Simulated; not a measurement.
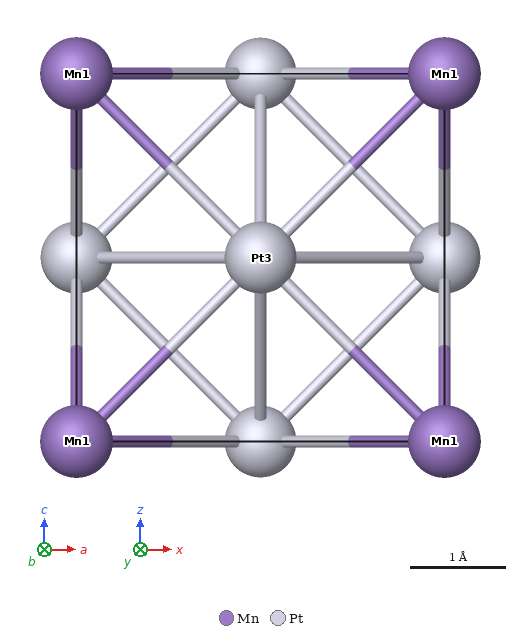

Crystalline MnPt3 (Pm-3m): the cell is strained along z alone, with the atoms kept at their fractional coordinates. x, y and z are the Cartesian axes of the input. The picture shows the reference cell. A ball-and-stick model of the cell of the calculation, seen along the b axis.

These are results of DFT PBEsol, scalar-relativistic, plane waves, PAW, not measurements. Settings: plane-wave cutoff 420 eV; k-point mesh 12 × 12 × 12; occupations gaussian; smearing width 0.15 eV; collinear spin. Energies (free energies at the smearing named) are counted from the relaxed crystal.

```xyz
4
Lattice="3.8731 0.0000 0.0000 0.0000 3.8731 0.0000 0.0000 0.0000 3.8731" Properties=species:S:1:pos:R:3 pbc="T T T"
Mn    0.0000    3.8731    0.0000
Pt    0.0000    1.9365    1.9365
Pt    1.9365    0.0000    1.9365
Pt    1.9365    1.9365    0.0000
```

Give the energy at each point (the strain: −0.100, −0.050, 0.000, 0.025, 0.075, 0.100).

Answer.
```csv
strain,ΔE (meV/atom)
−0.100,194.0
−0.050,44.2
0.000,0.0
0.025,9.5
0.075,76.9
0.100,129.3
```

The lowest computed point lies at the strain 0.00 (0.0 meV/atom). At the ends of the scan the energy is 194.0 meV/atom (−0.10) and 129.3 meV/atom (0.10). The distortion takes the space group from Pm-3m to P4/mmm. At the strain −0.10 the cell of the drawing goes c 3.873 → 3.486 Å.

As a plot:

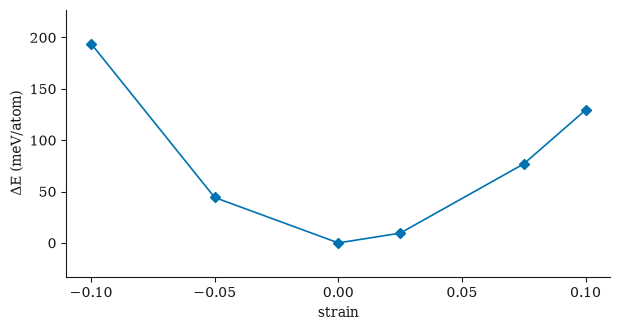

Cost: 6 of the runs behind this (PBEsol single point; inputs of 4 atoms) took 39 to 80 s of wall time each (median 76 s), on one thread of Intel Xeon Platinum 8375C (Ice Lake). Launch command: `dft run input.yaml --threads 1 --pin off --max-ram 2560MiB --backend cpu --events-out ev --progress --plain --runs-dir out`. The hosts were shared, so the times are rough. The program was a development build.
